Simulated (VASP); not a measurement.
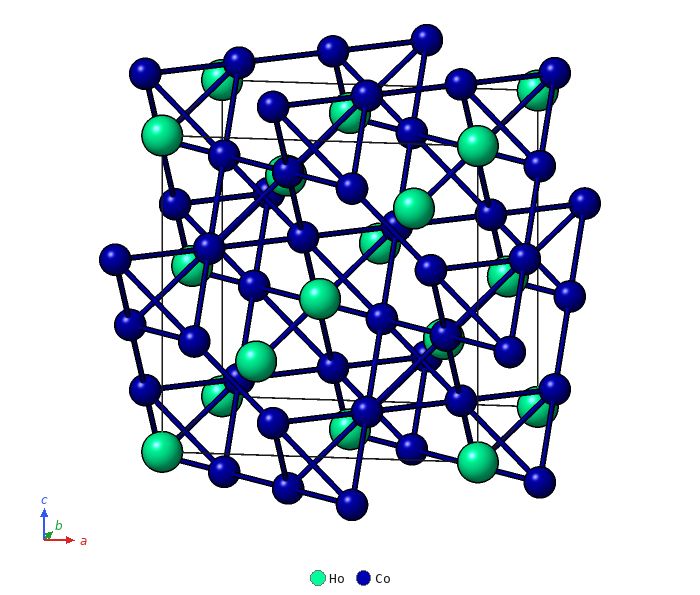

System HoCo2 (space group Fd-3m, No. 227); source of the atomic positions: coordinates from a relaxation with VASP 6.6.1, VASP Kohn-Sham DFT of a periodic cell, PW91, VASP PAW PBE potentials, recommended.

Bonds are taken as Co–Co below 2.8 Å; Ho is left out of the net, as the electropositive filling of the structure; no other contact counts. Atoms with one bond or none are removed and atoms with two bonds are replaced by edges, until no such atom is left.

> What kind of net remains, and which atoms are its nodes?

A uninodal 6-connected, three-periodic net: Co is a 6-connected node.

> Which named net is it?

It is the crs net, known from the B net of the cubic Laves phase and of pyrochlore.

> Is the net interpenetrated?

It is a single net, without interpenetration.

> Give the point symbol of each node (shortest cycle at each angle).

Co: 3⁶·6⁶·7³.

The simplified net, drawn on the atoms' positions. Nodes are coloured by element. Short stubs are edges that leave the cut-out.

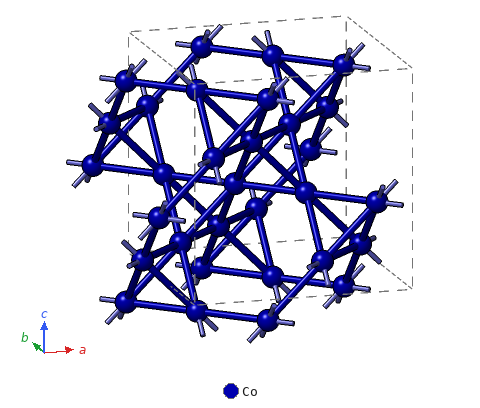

The PW91 cell relaxation behind this (6 atoms in its input) took 56 min of wall time on one MPI rank of Intel Xeon 6975P-C (Granite Rapids). The command was `mpirun -np 1 vasp_std > vasp.out`. The host was shared with other jobs.
